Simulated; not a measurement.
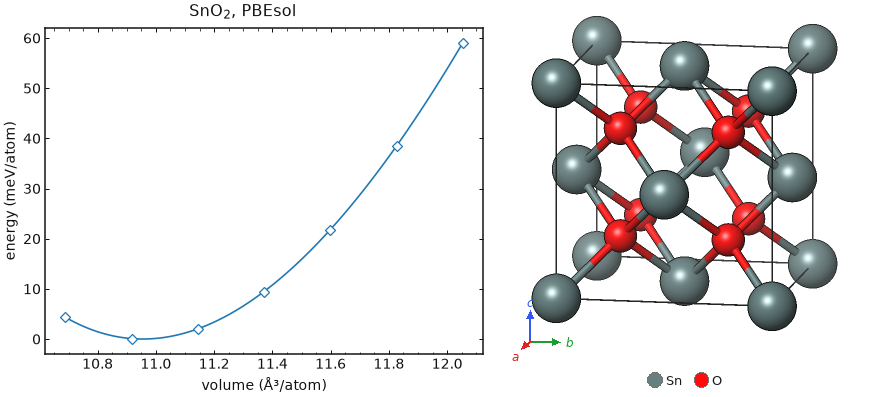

The figure shows the energy against volume for SnO₂, space group Fm-3m (No. 225). The conventional cell is drawn beside the plot.

The given structure:
```cif
data_structure
_symmetry_space_group_name_H-M 'P 1'
_symmetry_Int_Tables_number 1
_cell_length_a 3.6404
_cell_length_b 3.6404
_cell_length_c 3.6404
_cell_angle_alpha 60.000
_cell_angle_beta 60.000
_cell_angle_gamma 60.000
_cell_volume 34.11
loop_
_atom_site_label
_atom_site_type_symbol
_atom_site_fract_x
_atom_site_fract_y
_atom_site_fract_z
_atom_site_occupancy
Sn1 Sn 0.00000 0.00000 0.00000 1
O1 O 0.75000 0.75000 0.75000 1
O2 O 0.25000 0.25000 0.25000 1
```

How it was computed, with an electronic-structure code: plane-wave DFT, no spin polarisation; energies at scaled volumes of the given cell, shape and fractions fixed, counted from the fit's minimum, third-order Birch-Murnaghan fit. Level: PBEsol.

```csv
setting,value
k mesh,9×9×9
occupations,Fermi–Dirac
smearing width,0.05 eV
potentials,built-in PAW
wave cutoff,420 eV
density cutoff,1680 eV
```

From this curve and the settings, what does the calculation give for the pressure at the same points?

The pressure falls from 5.37 GPa at volume 10.69 Å³/atom to −15.74 GPa at 12.05 Å³/atom, and changes sign near 10.96 Å³/atom.

```csv
volume (Å³/atom),pressure (GPa)
10.69,5.37
10.92,0.74
11.14,-3.37
11.37,-7.05
11.60,-10.31
11.83,-13.19
12.05,-15.74
```

A run of the PBEsol equation of state behind this (3 atoms in its input) took 10 s of wall time on one thread of Intel Xeon at 2.3 GHz. The host was shared with other jobs. The program was a development build.
